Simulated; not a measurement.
# Energy of Pb along a strain of the cell

System: Pb (I4/mmm, 1 atom in the cell).
Method: DFT PBEsol, scalar-relativistic, plane waves, PAW, no spin polarisation.

The 8 runs differ only in the geometry, by a strain of the cell at fixed fractional positions. Against run 5, the strain is εxx = η. The structure derives from an entry of the Crystallography Open Database.

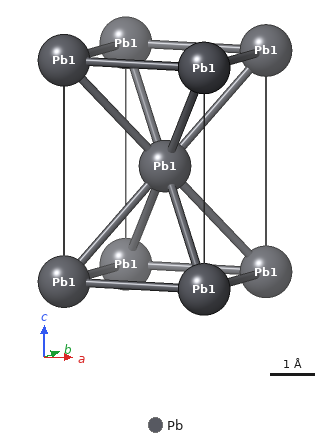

Figure 1. The structure of run 5 (ball-and-stick view of the cell 2 times as large as that of the calculation, set on its symmetry axes, seen slightly off an axis; atoms are numbered from 1 in the order of the input). An atom can appear more than once, as a periodic image.

### Input of run 5
```yaml
crystal:
  lattice:
    - [0.0, 2.4698, 2.4698]
    - [2.543894, 0.0, 2.4698]
    - [2.543894, 2.4698, 0.0]
  atoms:
    - { symbol: Pb, position: [0.0, 0.0, 0.0] }
basis:
  ecutwfc: 420
kpoints:
  mp_grid: { grid: [16, 16, 16] }
hamiltonian:
  xc: pbesol
scf:
  occupations: { method: gaussian, width: 0.15 }
output:
  forces: true
  stress: true
  eigenvalues: true
```

Command:
```bash
dft run input.yaml --threads 1 --pin off --max-ram 2560MiB --backend cpu --events-out ev --progress --plain --runs-dir out
```

Lattice vectors (Å) and fractional positions of run 5:
```
   0.000000    2.469800    2.469800
   2.543894    0.000000    2.469800
   2.543894    2.469800    0.000000
Pb  0.000000  0.000000  0.000000
```

Run 6 differs from it as follows:
```diff
-    - [2.543894, 0.0, 2.4698]
-    - [2.543894, 2.4698, 0.0]
+    - [2.580941, 0.0, 2.4698]
+    - [2.580941, 2.4698, 0.0]
```

### Results, with one run withheld

```tsv
run	strain parameter η (%)	free energy per atom, from the lowest run given (meV)	pressure (GPa)
1	−8.7379	19.31	3.12
2	−5.8252	3.47	1.32
3	−4.3689	0.00	0.51
4	−1.4563	1.25	−0.92
5	0.0000	5.36	−1.54
6	1.4563	?	?
7	2.1845	15.21	−2.32
8	2.9126	19.30	−2.55
```

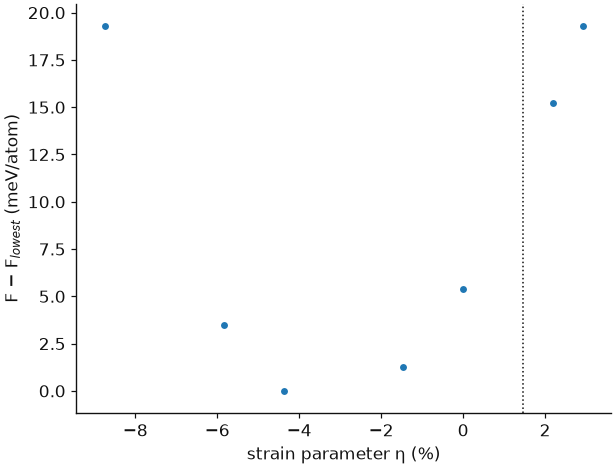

Figure 2. Free energy per atom of the runs given; the dotted line marks run 6.

Estimate the energy of run 6 from the others.

A cubic polynomial in the coordinate, fitted to the 7 runs given, misses them by at most 0.05 meV per atom. With x = η + 2.1845, it reads F = 0.03519 + 1.2759 x + 0.55841 x² − 0.013015 x³ (meV per atom). At run 6 it gives 11.45 meV per atom, and the run itself gives 11.49. The fit has its minimum at η = −3.2846 %.

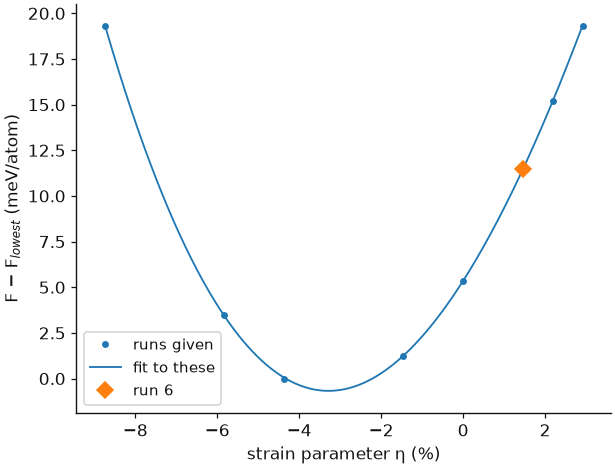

Figure 3. The fit and the withheld run.

### Output, shortened to warnings, some set-up lines, iterations and results (run 6)
```
Basis set: ecut = 420 eV, 617 PW (Γ), exchange–correlation on 48×48×48 points (8 copies of the dense FFT grid, shifted against one another)
Symmetry: 16 space group operations
k-points: 349 of 4096
Initial density: superposition of atomic densities (neutral atoms: chi_scale 0, normalization atom), corrected by the library's trained network
[...]
SCF iter   1: F=—  HF=-11754.937808 eV  |F-HF|=—  |Δ(HF+E_count)|=         —  Δρ=1.89e-3  dr2=8.61e-4  ethr=1.77e-3  ⟨swp⟩=5.5  Hψ=24923  notcnv=0
SCF iter   2: F=—  HF=-11754.937102 eV  |F-HF|=—  |Δ(HF+E_count)|=   7.06e-4  Δρ=1.06e-3  dr2=3.15e-4  ethr=6.15e-6  ⟨swp⟩=2.3  Hψ=8647  notcnv=0
SCF iter   3: F=—  HF=-11754.936998 eV  |F-HF|=—  |Δ(HF+E_count)|=   1.04e-4  Δρ=3.89e-4  dr2=4.26e-5  ethr=2.25e-6  ⟨swp⟩=2.0  Hψ=6219  notcnv=0
SCF iter   4: F=—  HF=-11754.936977 eV  |F-HF|=—  |Δ(HF+E_count)|=   2.07e-5  Δρ=5.28e-5  dr2=6.61e-7  ethr=3.04e-7  ⟨swp⟩=2.0  Hψ=5942  notcnv=0
SCF iter   5: F=-11754.936977 eV  HF=-11754.936977 eV  |F-HF|=6.70e-9  |Δ(HF+E_count)|=   2.26e-7  Δρ=6.38e-6  dr2=6.18e-9  ethr=4.72e-9  ⟨swp⟩=2.0  Hψ=6198  notcnv=0
SCF iter   6: F=-11754.936977 eV  HF=-11754.936977 eV  |F-HF|=1.60e-9  |Δ(HF+E_count)|=   8.04e-9  Δρ=1.92e-6  dr2=1.59e-9  ethr=4.41e-11  ⟨swp⟩=3.5  Hψ=17843  notcnv=0
SCF 1 converged in 6 iterations: F = -11754.936977 eV  dr2 = 1.59e-9
SCF converged after 6 iterations
Free energy (F): -11754.936977 eV
Harris-Foulkes:  -11754.936977 eV  (|F-HF|=1.60e-9)
Internal energy: -11754.931896 eV  (E = F + TS)
E sigma→0 (E₀):  -11754.934436 eV
Entropy (-TS):   -0.005082 eV (-5.082 meV/atom)
Fermi energy:    10.260658 eV
--- Per-component energies (eV) ---
  E_band       = -45.821470
  E_kinetic    = 288.539288
  E_local      = -1041.915308  (includes V_loc(G=0)·N_el)
  E_nonlocal   = 351.620149
  E_hartree    = 411.810825
  E_xc         = -218.824372
  E_vxc        = -132.493729  (∫ρ·V_xc dr)
  E_paw        = -10255.529527  (= ΣΔE_a)
  E_vpaw       = -335.195160  (= ΣTr[D̂ρ^β])
  E_aug_tail   = 0.000049  (compensation charges beyond the density's cutoff)
  E_ewald      = -1290.695116
  E_core_change = 0.062117  (= ΣΔE_core)
  E_smearing   = -0.005082  (= −TS)
  E_closure    = 0.000000  (closes the sum)
  Σ components = -11754.936977   (vs F -11754.936977, Δ=0.00e0)
--- Forces (eV/Å), atoms counted from 1 ---
  atom   1  Pb     0.00000000     0.00000000    -0.00000000
  max |Σ_I F_I| component: 1.54e-33 eV/Å
--- Stress (GPa, compression-positive) ---
       -2.491308      -0.000000       0.000000
       -0.000000      -1.866452       0.000000
        0.000000       0.000000      -1.866452
  P = ⅓ Tr σ = -2.0747 GPa (-20.747 kbar)
```

Notes: Spin–orbit coupling is left out, which matters for Pb.

Cost: 8 timed runs behind this (PBEsol single point) took 6.7 to 7 s of wall time each (median 6.8 s), on one thread of Arm Neoverse V1. The hosts were shared, so the times are rough. The program was a development build.
